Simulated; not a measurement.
# Calculations on SiNi

**1. Vibrations**

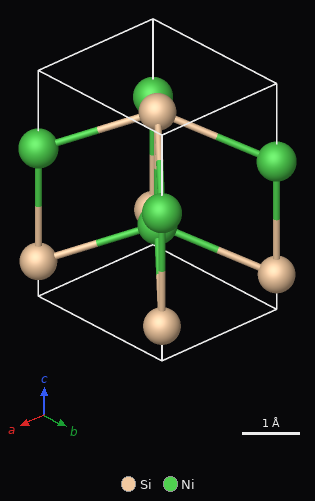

Phonons of a crystal of SiNi relaxed at 25 GPa, space group Pmmn (No. 59), at the zone centre. Style: ball-and-stick. Shown: the cell of the calculation, from a free direction.

The calculation used an electronic-structure code, DFT PBE, scalar-relativistic, plane waves, PAW.

Input file:
```yaml
crystal:
  lattice:
    - [2.7890208627, 0.0, 0.0]
    - [0.0, 3.2440203362, 0.0]
    - [0.0, 0.0, 4.6081540143]
  atoms:
    - { symbol: Si, position: [0.5, 0.5, 0.8456148994] }
    - { symbol: Si, position: [0.0, 0.0, 0.1543851006] }
    - { symbol: Ni, position: [0.5, 0.5, 0.3456039857] }
    - { symbol: Ni, position: [0.0, 0.0, 0.6543960143] }
basis:
  ecutwfc: 420
kpoints:
  mp_grid: { grid: [16, 14, 10] }
hamiltonian:
  xc: pbe
scf:
  occupations: { method: fermi_dirac, width: 0.15 }
output:
  eigenvalues: true
phonons:
  method: dfpt
  eigenvectors: true
```

Command:
```bash
dft run input.yaml --threads 2 --pin off --max-ram 7168MiB --backend cpu --events-out ev --progress --plain --runs-dir out
```

The frequencies depend somewhat on the k-mesh and the smearing.

Q: List the optical modes.

A: The calculation's cell holds 4 atoms, so there are 9 optical modes, in 9 levels. The optical modes span 2B₂g + 2B₃g + 2A_g + B₃u + B₂u + B₁u. No level is unstable.

```json
{"level": "1", "symmetry": "B₂g", "frequency (cm⁻¹)": "201", "activity": "Raman-active"}
{"level": "2", "symmetry": "B₃g", "frequency (cm⁻¹)": "232", "activity": "Raman-active"}
{"level": "3", "symmetry": "A_g", "frequency (cm⁻¹)": "286", "activity": "Raman-active"}
{"level": "4", "symmetry": "B₃u", "frequency (cm⁻¹)": "287", "activity": "infrared-active"}
{"level": "5", "symmetry": "B₂g", "frequency (cm⁻¹)": "327", "activity": "Raman-active"}
{"level": "6", "symmetry": "B₂u", "frequency (cm⁻¹)": "333", "activity": "infrared-active"}
{"level": "7", "symmetry": "B₃g", "frequency (cm⁻¹)": "413", "activity": "Raman-active"}
{"level": "8", "symmetry": "B₁u", "frequency (cm⁻¹)": "424", "activity": "infrared-active"}
{"level": "9", "symmetry": "A_g", "frequency (cm⁻¹)": "465", "activity": "Raman-active"}
```

In this calculation the crystal has no gap, so free carriers would screen its infrared response.

The displacement patterns, 6 of the levels:

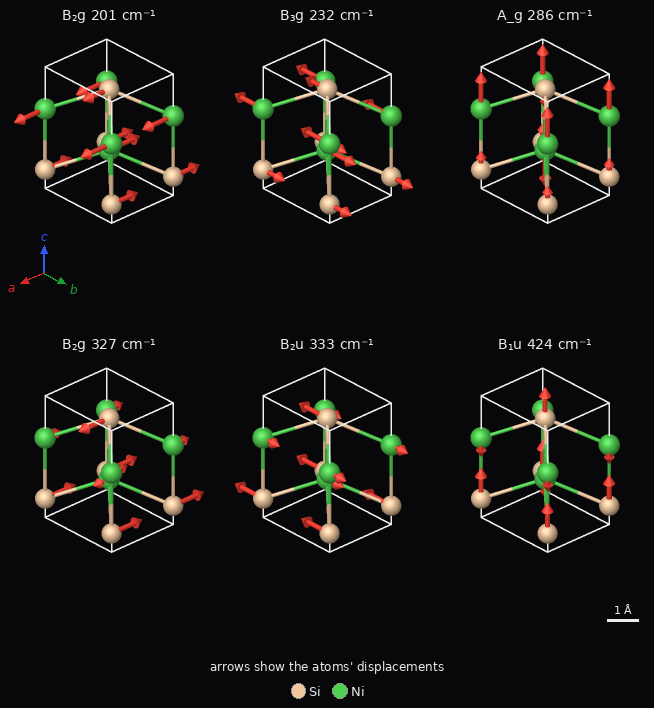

Limits of the set-up: an element that often carries a moment was run without spin polarisation.

**2. Vibrations**

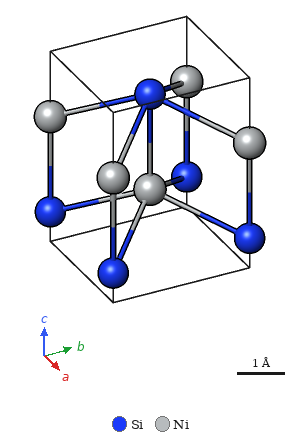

Lattice vibrations of a crystal of SiNi relaxed at 8 GPa, space group Pmmn (No. 59), at the zone centre. A ball-and-stick model of the cell of the calculation, seen from a free direction.

Method: DFT PBE, scalar-relativistic, plane waves, PAW.

The input:
```yaml
crystal:
  lattice:
    - [2.9385103467, 0.0, 0.0]
    - [0.0, 3.264568163, 0.0]
    - [0.0, 0.0, 4.675872239]
  atoms:
    - { symbol: Si, position: [0.5, 0.5, 0.8441084403] }
    - { symbol: Si, position: [0.0, 0.0, 0.1558915597] }
    - { symbol: Ni, position: [0.5, 0.5, 0.3434778267] }
    - { symbol: Ni, position: [0.0, 0.0, 0.6565221733] }
basis:
  ecutwfc: 420
kpoints:
  mp_grid: { grid: [14, 12, 10] }
hamiltonian:
  xc: pbe
scf:
  occupations: { method: fermi_dirac, width: 0.15 }
output:
  eigenvalues: true
phonons:
  method: dfpt
  eigenvectors: true
```

Run as
```bash
dft run input.yaml --threads 2 --pin off --max-ram 7168MiB --backend cpu --events-out ev --progress --plain --runs-dir out
```

The frequencies depend somewhat on the k-mesh and the smearing.

Question: Which optical modes does it have, at what frequencies, and is it stable there?

Answer: The calculation's cell holds 4 atoms, so there are 9 optical modes, in 9 levels. The optical modes span 2B₂g + 2B₃g + 2A_g + B₃u + B₂u + B₁u. No level is unstable.

| level | symmetry | frequency (cm⁻¹) | activity |
| --- | --- | --- | --- |
| 1 | B₂g | 184 | Raman-active |
| 2 | B₃g | 202 | Raman-active |
| 3 | A_g | 258 | Raman-active |
| 4 | B₃u | 259 | infrared-active |
| 5 | B₂u | 285 | infrared-active |
| 6 | B₂g | 292 | Raman-active |
| 7 | B₃g | 347 | Raman-active |
| 8 | B₁u | 388 | infrared-active |
| 9 | A_g | 422 | Raman-active |

In this calculation the crystal has no gap, so free carriers would screen its infrared response.

The displacement patterns, 6 of the levels:

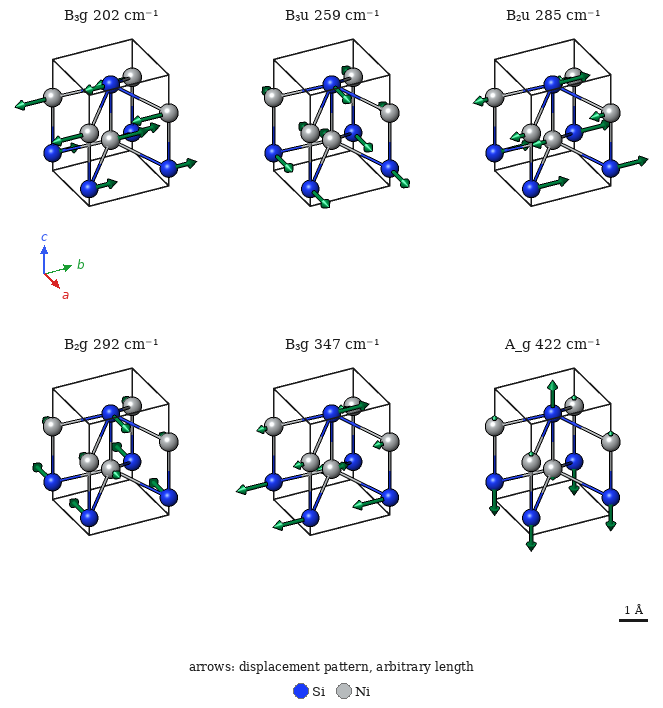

Limits of the set-up: an element that often carries a moment was run without spin polarisation.

**3. One mode**

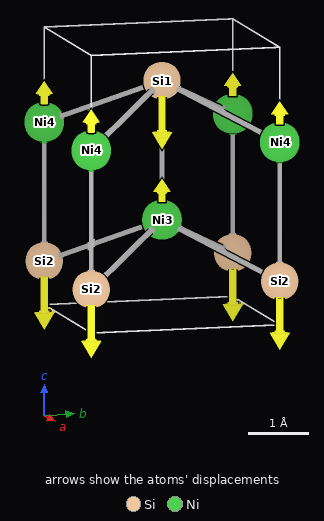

One vibrational mode of a crystal of SiNi at the zone centre. The yellow arrows give the relative displacements of the atoms. A ball-and-stick model of the cell of the calculation, seen slightly off an axis.

Level of theory: DFT PBE, scalar-relativistic, plane waves, PAW. Set-up: plane-wave cutoff 420 eV; k-point mesh 14 × 12 × 10; occupations fermi dirac; smearing width 0.15 eV; no spin polarisation.

The frequencies depend somewhat on the k-mesh and the smearing.

> Give the symmetry, activity and frequency of this mode.

This is the B₁u mode at 11.0 THz, optical level 8 of 9, counted from below, infrared-active by symmetry. The Si sublattice moves against the Ni sublattice, along c; it stretches short Ni–Si bonds (2.36 Å); the kinetic energy is shared as Si 68 %, Ni 32 %. In this calculation the crystal has no gap, so free carriers would screen its infrared response.

Limits of the set-up: an element that often carries a moment was run without spin polarisation.

**4. One mode**

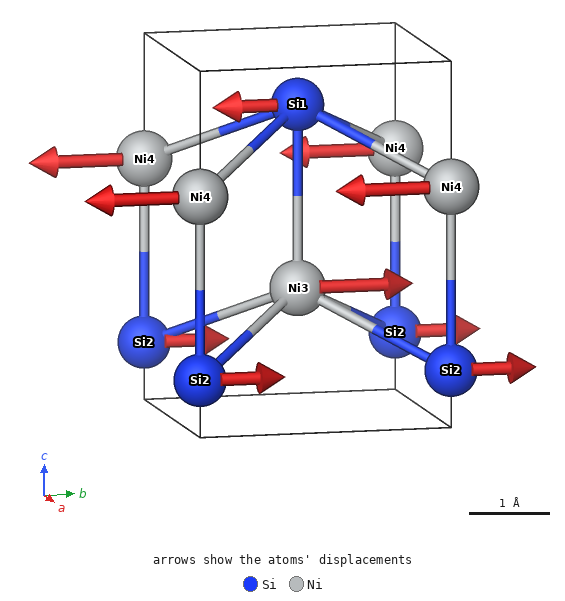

One vibrational mode of a crystal of SiNi at 0.98 times its rest volume at the zone centre. The red arrows give the relative displacements of the atoms. Style: ball-and-stick. Shown: the cell of the calculation, slightly off an axis.

Theory: DFT PBE, scalar-relativistic, plane waves, PAW.

Input
```yaml
crystal:
  lattice:
    - [2.9985849682, 0.0, 0.0]
    - [0.0, 3.26409453, 0.0]
    - [0.0, 0.0, 4.6959910245]
  atoms:
    - { symbol: Si, position: [0.5, 0.5, 0.843630132] }
    - { symbol: Si, position: [0.0, 0.0, 0.156369868] }
    - { symbol: Ni, position: [0.5, 0.5, 0.3427640236] }
    - { symbol: Ni, position: [0.0, 0.0, 0.6572359764] }
basis:
  ecutwfc: 420
kpoints:
  mp_grid: { grid: [14, 12, 10] }
hamiltonian:
  xc: pbe
scf:
  occupations: { method: fermi_dirac, width: 0.15 }
output:
  eigenvalues: true
phonons:
  method: dfpt
  eigenvectors: true
```

Command:
```bash
dft run input.yaml --threads 2 --pin off --max-ram 7168MiB --backend cpu --events-out ev --progress --plain --runs-dir out
```

The frequencies depend somewhat on the k-mesh and the smearing.

Q: Give the symmetry, activity and frequency of this mode.

A: This is the B₃g mode at 5.79 THz, optical level 2 of 9, counted from below, Raman-active by symmetry. All motion is along b; atoms of one kind move against one another, with no net shift of any sublattice; it mainly bends the Ni–Si bonds; the kinetic energy is shared as Ni 81 %, Si 19 %.

Limits of the set-up: an element that often carries a moment was run without spin polarisation.

Time and hardware: 4 timed runs behind this (PBE phonon) took 2.2 to 2.6 min of wall time each, on 2 threads of Arm Neoverse V1. The hosts were shared, and the program was a development build.
